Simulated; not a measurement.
BiSe: band-structure calculation (part 2 of 2)

The same run, continued: BiSe (slab, 8 atoms in the cell); DFT PBE+D3(BJ), scalar-relativistic, plane waves, PAW, no spin polarisation; cutoff 420 eV, 9×9×1 k-mesh, Gaussian smearing of 0.1 eV. The structure derives from an entry of the Crystallography Open Database. It belongs to a series of runs on one base structure; here: bands of the relaxed slab.

Geometry of the input (Å; fractional positions):
```
4.3219  0.0000  0.0000
-2.1610  3.7429  0.0000
0.0000  0.0000  27.2496
Bi 0.6667  0.3333  0.2788
Se 0.3333  0.6667  0.3360
Bi 0.0000  0.0000  0.4067
Se 0.6667  0.3333  0.4593
Se 0.3333  0.6667  0.5407
Bi 0.0000  0.0000  0.5933
Se 0.6667  0.3333  0.6640
Bi 0.3333  0.6667  0.7212
```

## Output, continued
```
  k-point 0: bands = ["-45.0563", "-45.0563", "-45.0563", "-45.0563", "-45.0352", "-45.0352", "-45.0352", "-45.0352", "-45.0263", "-45.0263", "-44.7326", "-44.7326", "-44.7324", "-44.7324", "-44.6995", "-44.6995", "-44.6980", "-44.6980", "-44.6871", "-44.6864", "-20.2314", "-20.2314", "-20.2314", "-20.2314", "-20.2064", "-20.2061", "-20.2061", "-20.2059", "-20.2059", "-20.2056", "-20.0251", "-20.0251", "-20.0251", "-20.0251", "-19.9689", "-19.9689", "-19.9689", "-19.9689", "-19.9566", "-19.9566", "-11.5515", "-11.3702", "-10.7509", "-10.2736", "-7.3758", "-7.1750", "-6.1203", "-5.8465", "0.3226", "0.3226", "0.3673", "0.3673", "0.5154", "0.5917", "0.5917", "0.8323", "0.8587", "0.9703", "0.9703", "2.0851", "2.1592", "2.6810", "3.6388", "3.6388", "3.9259", "3.9259", "4.0042", "4.1960", "5.0662", "5.0662", "5.4018", "5.4018", "6.8635", "7.0107", "8.0441", "8.6719", "9.1170", "9.1905", "9.1905", "9.2930", "9.3251", "9.5862", "9.5862", "9.7231"]
  k-point 1: bands = ["-45.0563", "-45.0563", "-45.0563", "-45.0563", "-45.0352", "-45.0352", "-45.0352", "-45.0352", "-45.0263", "-45.0263", "-44.7326", "-44.7326", "-44.7324", "-44.7323", "-44.6995", "-44.6995", "-44.6981", "-44.6980", "-44.6871", "-44.6865", "-20.2325", "-20.2324", "-20.2295", "-20.2295", "-20.2075", "-20.2072", "-20.2063", "-20.2061", "-20.2051", "-20.2043", "-20.0256", "-20.0256", "-20.0233", "-20.0233", "-19.9701", "-19.9701", "-19.9691", "-19.9691", "-19.9555", "-19.9555", "-11.4546", "-11.2782", "-10.6761", "-10.2065", "-7.3650", "-7.1896", "-6.2611", "-6.0409", "-0.4207", "-0.1509", "0.0334", "0.0521", "0.1698", "0.3047", "0.5640", "0.7264", "0.9959", "1.0433", "1.5754", "2.0475", "2.5880", "2.7447", "3.2591", "3.5529", "3.7982", "4.0680", "4.7208", "4.8207", "5.0446", "5.1426", "5.3093", "5.5162", "6.9727", "7.1212", "8.0887", "8.5403", "8.8133", "9.0303", "9.1048", "9.2677", "9.5786", "9.7030", "9.7599", "10.0924"]
  k-point 2: bands = ["-45.0563", "-45.0563", "-45.0562", "-45.0562", "-45.0352", "-45.0352", "-45.0352", "-45.0352", "-45.0263", "-45.0263", "-44.7326", "-44.7326", "-44.7323", "-44.7322", "-44.6996", "-44.6994", "-44.6982", "-44.6980", "-44.6870", "-44.6865", "-20.2355", "-20.2355", "-20.2248", "-20.2247", "-20.2103", "-20.2100", "-20.2066", "-20.2064", "-20.2020", "-20.2011", "-20.0268", "-20.0268", "-20.0186", "-20.0186", "-19.9730", "-19.9730", "-19.9697", "-19.9697", "-19.9528", "-19.9528", "-11.1742", "-11.0156", "-10.4706", "-10.0287", "-7.3719", "-7.2609", "-6.6512", "-6.5296", "-1.4038", "-1.0031", "-0.4228", "-0.3390", "-0.2173", "0.1519", "0.3795", "0.4087", "0.6999", "0.9145", "1.2761", "1.8305", "2.8139", "3.1302", "3.7867", "3.9709", "4.0562", "4.3049", "4.4520", "4.8302", "5.4070", "5.6749", "5.8272", "6.0733", "7.2404", "7.3342", "7.9920", "8.1566", "8.6711", "8.9099", "9.3856", "9.7193", "9.7723", "10.0265", "10.2620", "10.2991"]
  k-point 11: bands = ["-45.0562", "-45.0562", "-45.0562", "-45.0562", "-45.0352", "-45.0352", "-45.0352", "-45.0352", "-45.0262", "-45.0262", "-44.7328", "-44.7324", "-44.7324", "-44.7320", "-44.6998", "-44.6988", "-44.6988", "-44.6978", "-44.6867", "-44.6867", "-20.2339", "-20.2339", "-20.2249", "-20.2249", "-20.2105", "-20.2105", "-20.2099", "-20.2099", "-20.1957", "-20.1948", "-20.0223", "-20.0223", "-20.0149", "-20.0149", "-19.9764", "-19.9764", "-19.9739", "-19.9739", "-19.9467", "-19.9467", "-10.0438", "-10.0438", "-9.6818", "-9.6818", "-8.0441", "-7.9770", "-7.5713", "-7.5713", "-1.9634", "-1.9634", "-1.8601", "-1.6194", "-1.0931", "-1.0931", "-0.1739", "-0.1739", "0.1078", "0.9678", "0.9678", "1.1754", "3.4660", "3.8117", "3.8665", "3.8665", "4.4436", "4.4436", "5.7978", "5.9259", "5.9259", "6.2894", "6.7628", "6.7628", "8.6012", "9.0426", "9.0426", "9.2418", "9.3050", "9.3050", "9.5202", "9.8583", "9.8583", "10.2879", "10.6224", "10.6224"]
--- Löwdin populations: 8 sites ---
  site symbol       q [e]
     0     Bi     14.8181
     1     Se     16.2787
     2     Bi     14.4836
     3     Se     16.2701
     4     Se     16.2701
     5     Bi     14.4836
     6     Se     16.2787
     7     Bi     14.8181
  spilling = 0.002411 (of n_electrons = 124.000000)
```

## File populations.tsv
```
# site	symbol	l	j	q
# orbitals = lowdin
# n_electrons = 124.000000
# spilling = 0.002411
0	Bi	0_6S	-	1.962478
0	Bi	1_6P	-	2.856844
0	Bi	2_5D	-	9.998771
1	Se	0_4S	-	1.916966
1	Se	1_4P	-	4.361883
1	Se	2_3D	-	9.999871
2	Bi	0_6S	-	1.957022
2	Bi	1_6P	-	2.528086
2	Bi	2_5D	-	9.998483
3	Se	0_4S	-	1.910389
3	Se	1_4P	-	4.359884
3	Se	2_3D	-	9.999867
4	Se	0_4S	-	1.910389
4	Se	1_4P	-	4.359884
4	Se	2_3D	-	9.999867
5	Bi	0_6S	-	1.957022
5	Bi	1_6P	-	2.528086
5	Bi	2_5D	-	9.998483
6	Se	0_4S	-	1.916966
6	Se	1_4P	-	4.361883
6	Se	2_3D	-	9.999871
7	Bi	0_6S	-	1.962478
7	Bi	1_6P	-	2.856844
7	Bi	2_5D	-	9.998771
```

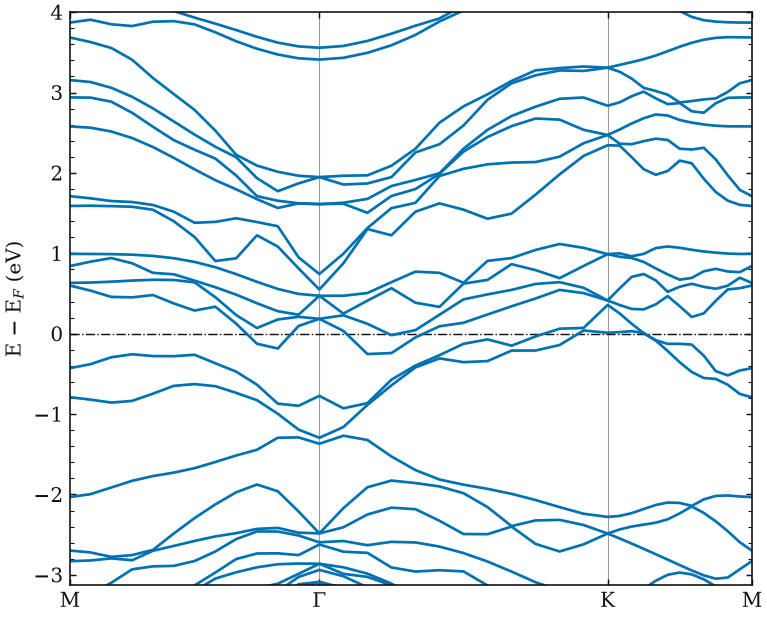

**Figure 1.** Band structure along M–Γ–K–M, with energies from the Fermi level. Bands cross the Fermi level: a metal at this level of theory.

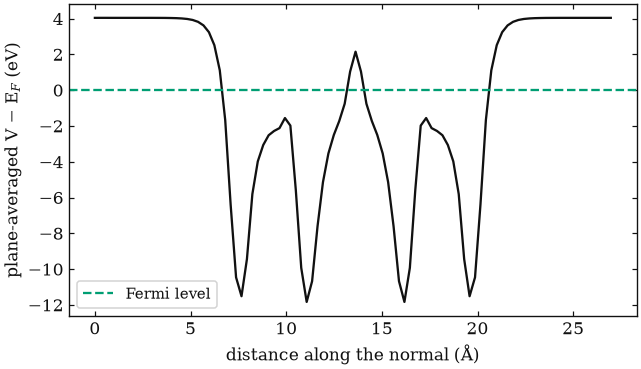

**Figure 2.** Plane average of the electrostatic potential energy of an electron across the cell, from the Fermi level. The vacuum level lies 4.04 eV above the Fermi level.

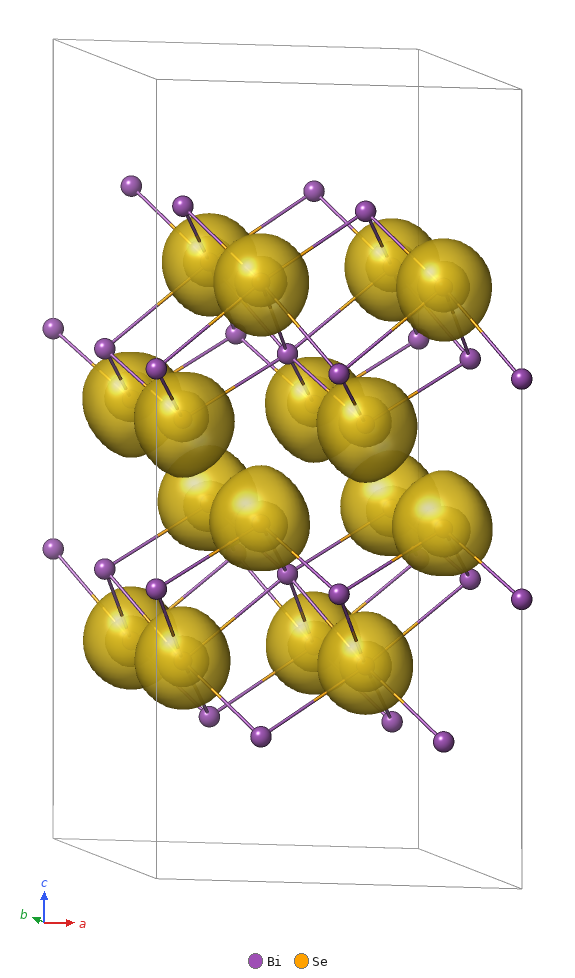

**Figure 3.** Isosurface of the electron localisation function at 0.7 (yellow), seen slightly off an axis. Core shells and regions of very low density are left out. Sticks mark near contacts. Along the contacts the grid gives the following. Bi–Se (2.88 Å): the ELF peaks at about 0.80 in the valence shell of Se, 0.9 Å from its nucleus, and drops to about 0.35 between the two atoms. Bi–Se (2.94 Å): the ELF peaks at about 0.80 in the valence shell of Se, 0.8 Å from its nucleus, and drops to about 0.35 between the two atoms. The fields are those of the smooth PAW valence density.

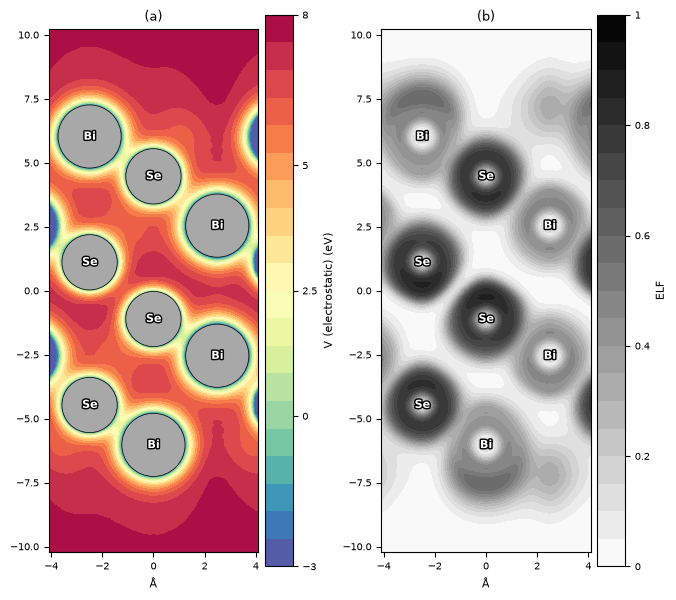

**Figure 4.** (a) electrostatic potential energy of an electron; (b) ELF on the (110) plane of the calculation cell, a cut from vacuum to vacuum. Grey discs, where drawn, cover atomic cores. The section cuts through Bi and Se sites. Bi–Se (2.88 Å): the ELF peaks at about 0.80 in the valence shell of Se, 0.9 Å from its nucleus, and drops to about 0.35 between the two atoms. Bi–Se (2.94 Å): the ELF peaks at about 0.80 in the valence shell of Se, 0.8 Å from its nucleus, and drops to about 0.35 between the two atoms. Bi–Se (3.15 Å): the ELF peaks at about 0.80 in the valence shell of Se, 0.8 Å from its nucleus, and drops to about 0.25 between the two atoms; no shared pair; the contact is polar. The strong features right at Bi lie inside the PAW spheres (semicore, d or f shells) and say nothing about bonding.

Run time: a run of the PBE+D3(BJ) single point behind this (8 atoms in its input) needed 67 s of wall time on 4 threads of Arm Neoverse V1, with a peak memory of 1.7 GiB. Command: `dft run input.yaml --threads 4 --pin off --max-ram 9216MiB --backend cpu --events-out ev --progress --plain --runs-dir out`. The host was shared, and the program was a development build.
